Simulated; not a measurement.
```cif
data_structure
_symmetry_space_group_name_H-M 'P 1'
_symmetry_Int_Tables_number 1
_cell_length_a 6.0491
_cell_length_b 6.0491
_cell_length_c 11.5917
_cell_angle_alpha 90.000
_cell_angle_beta 90.000
_cell_angle_gamma 90.000
_cell_volume 424.16
loop_
_atom_site_label
_atom_site_type_symbol
_atom_site_fract_x
_atom_site_fract_y
_atom_site_fract_z
_atom_site_occupancy
In1 In 0.50000 0.00000 0.25000 1
In2 In 0.00000 0.50000 0.75000 1
In3 In 0.00000 0.00000 0.50000 1
In4 In 0.50000 0.50000 0.00000 1
Ag1 Ag 0.00000 0.50000 0.25000 1
Ag2 Ag 0.50000 0.00000 0.75000 1
Ag3 Ag 0.00000 0.00000 0.00000 1
Ag4 Ag 0.50000 0.50000 0.50000 1
Se1 Se 0.25000 0.75000 0.37500 1
Se2 Se 0.75000 0.25000 0.87500 1
Se3 Se 0.25000 0.25000 0.62500 1
Se4 Se 0.75000 0.75000 0.12500 1
Se5 Se 0.75000 0.25000 0.37500 1
Se6 Se 0.25000 0.75000 0.87500 1
Se7 Se 0.25000 0.25000 0.12500 1
Se8 Se 0.75000 0.75000 0.62500 1
```

Space group I-42d; computed pressure about 5 GPa in this cell.

Computed with Kohn-Sham DFT of a periodic cell, PBE, built-in PAW.

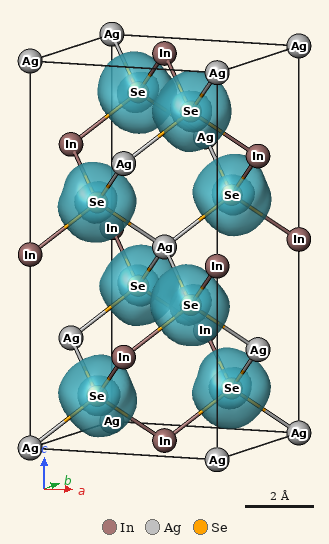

InAgSe$_{2}$. Isosurface of the ELF at 0.7 (cyan), seen slightly off an axis. Only the valence region is drawn (cores and ρ < 0.01 e/Å³ removed). Sticks mark near contacts.

Core electrons are frozen (PAW), and the valence fields are smoothed inside the atomic spheres.

**What do the ELF domains correspond to?**

At this value the surface marks out eight regions wrapped around Se (the valence shell of each), counted in one cell of 16 atoms. Any copies at cell faces, edges or corners count once.

Values along the shortest contacts:
In–Se (2.58 Å): the ELF is about 0.50 at the midpoint. Ag–Se (2.58 Å): the ELF is about 0.30 at the midpoint and 0.15 at its lowest between the atoms.

Time and hardware: the PBE single point behind this (8 atoms in its input) took 28 s on 4 threads of Arm Neoverse N1, with a peak memory of 0.87 GiB. The command was `dft run input.yaml --threads 4 --pin off --max-ram 10240MiB --backend cpu --events-out ev --progress --plain --runs-dir out`. The host was shared, and the program was a development build.
